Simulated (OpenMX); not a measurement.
**Co: 7 runs along one coordinate**

System: Co (P6₃/mmc, 4 atoms in the cell).
Method: Kohn-Sham DFT of a periodic cell, PBE, OpenMX 2013 PBE set, spin-polarised (OpenMX 3.8.5).

The 7 runs differ only in the geometry, by an even scaling of the cell at fixed fractional positions. The structure derives from a Materials Project entry.

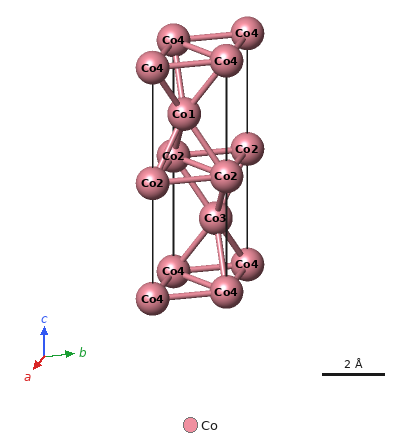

Figure 1. The structure of run 4 (ball-and-stick view of the cell of the calculation, seen at an oblique angle; atoms are numbered from 1 in the order of the input). An atom can appear more than once, as a periodic image.

### Input of run 4
```
System.CurrrentDirectory             ./
System.Name                          Co
DATA.PATH                            ./DFT_DATA13
level.of.stdout                      1
level.of.fileout                     0
Species.Number                       1
<Definition.of.Atomic.Species
  Co  Co6.0H-s2p2d1          Co_PBE13H
Definition.of.Atomic.Species>

Atoms.Number                         4
Atoms.SpeciesAndCoordinates.Unit     FRAC
<Atoms.SpeciesAndCoordinates
    1  Co    0.6666666667    0.3333333333    0.7500000000   9.500  7.500
    2  Co    0.0000000000    0.0000000000    0.5000000000   9.500  7.500
    3  Co    0.3333333333    0.6666666667    0.2500000000   9.500  7.500
    4  Co    0.0000000000    0.0000000000    0.0000000000   9.500  7.500
Atoms.SpeciesAndCoordinates>

Atoms.UnitVectors.Unit               Ang
<Atoms.UnitVectors
     2.4705617809    0.0000000000    0.0000000000
    -1.2352808905    2.1395692639    0.0000000000
     0.0000000000    0.0000000000    8.0882338000
Atoms.UnitVectors>

scf.XcType                           GGA-PBE
scf.SpinPolarization                 on
scf.ElectronicTemperature            580.226
scf.energycutoff                     500.0
scf.maxIter                          160
scf.EigenvalueSolver                 band
scf.Kgrid                            13 13 5
scf.Mixing.Type                      rmm-diisk
scf.Init.Mixing.Weight               0.01
scf.Min.Mixing.Weight                0.001
scf.Max.Mixing.Weight                0.2
scf.Mixing.History                   40
scf.Mixing.StartPulay                15
scf.criterion                        1.0e-8
scf.stress.tensor                    on
MD.Type                              nomd
Band.dispersion                      on
Band.Nkpath                          9
<Band.kpath
   13   0.000000  0.000000  0.000000    0.500000  0.000000  0.000000  G M
    7   0.500000  0.000000  0.000000    0.333333  0.333333  0.000000  M K
   15   0.333333  0.333333  0.000000    0.000000  0.000000  0.000000  K G
    4   0.000000  0.000000  0.000000    0.000000  0.000000  0.500000  G A
   13   0.000000  0.000000  0.500000    0.500000  0.000000  0.500000  A L
    7   0.500000  0.000000  0.500000    0.333333  0.333333  0.500000  L H
   15   0.333333  0.333333  0.500000    0.000000  0.000000  0.500000  H A
    4   0.500000  0.000000  0.500000    0.500000  0.000000  0.000000  L M
    4   0.333333  0.333333  0.000000    0.333333  0.333333  0.500000  K H
Band.kpath>
```

Command:
```bash
openmx Co.dat -nt 1 > Co.std
```

Run 5 has the same physical settings and fractional positions; its lattice vectors (Å) are:
```
   2.486924    0.000000    0.000000
  -1.243462    2.153739    0.000000
   0.000000    0.000000    8.141800
```

### Results, with one run withheld

| run | volume per atom (Å³) | free energy per atom, from the lowest run given (meV) |
| --- | --- | --- |
| 1 | 10.047 | 76.88 |
| 2 | 10.261 | 45.15 |
| 3 | 10.475 | 22.52 |
| 4 | 10.688 | 8.03 |
| 5 | 10.902 | ? |
| 6 | 11.116 | 0.00 |
| 7 | 11.330 | 5.00 |

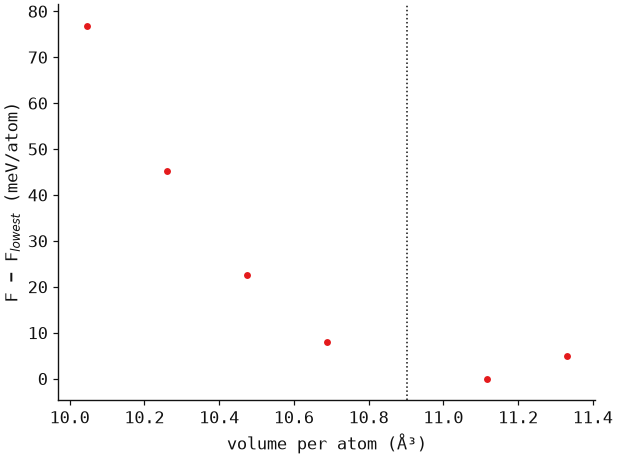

Figure 2. Free energy per atom of the runs given; the dotted line marks run 5.

Fit the runs given and predict run 5.

A cubic polynomial in V^(−2/3) (the Birch–Murnaghan form), fitted to the 6 runs given, misses them by at most 0.02 meV per atom. With x = V^(−2/3) − 0.20675 Å⁻², it reads F = 10.808 + 4514.7 x + 4.5737e+05 x² + 8.4478e+05 x³ (meV per atom). At run 5 it gives 0.77 meV per atom, and the run itself gives 0.76. The fit has its minimum at 11.036 Å³ per atom, where V d²F/dV² gives 234 GPa. Cell shape and fractional positions are held, so this is the stiffness under even scaling; the relaxed bulk modulus wasn't computed.

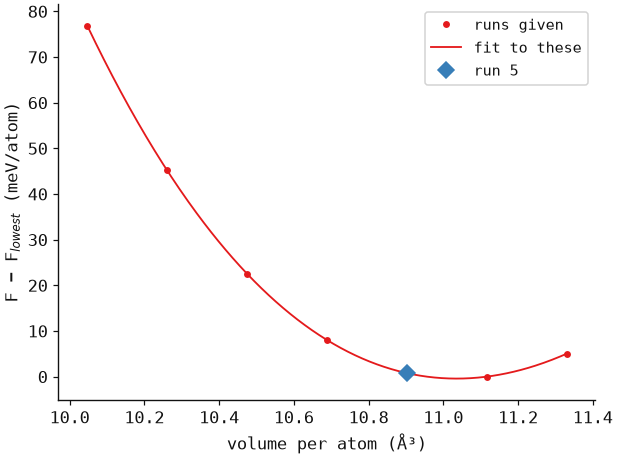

Figure 3. The fit and the withheld run.

### Some lines of the output (run 5)
```
[...]
  Cell_Volume =    294.287926278517 (Bohr^3)
        Total energy (Hartree) at MD = 1
   kloop=0
   kloop=1
   kloop=422
```

Notes: With a small basis of atomic orbitals these values can differ much from converged plane-wave results.

Wall times with 4 atoms in the input: PBE band structure, 5.7 min; PBE single point (6 runs), 5.8 to 7.1 min each. They ran on one thread of Arm Neoverse V1. The times give a sense of scale, and aren't a controlled comparison. The hosts were shared with other jobs, which can slow a run.
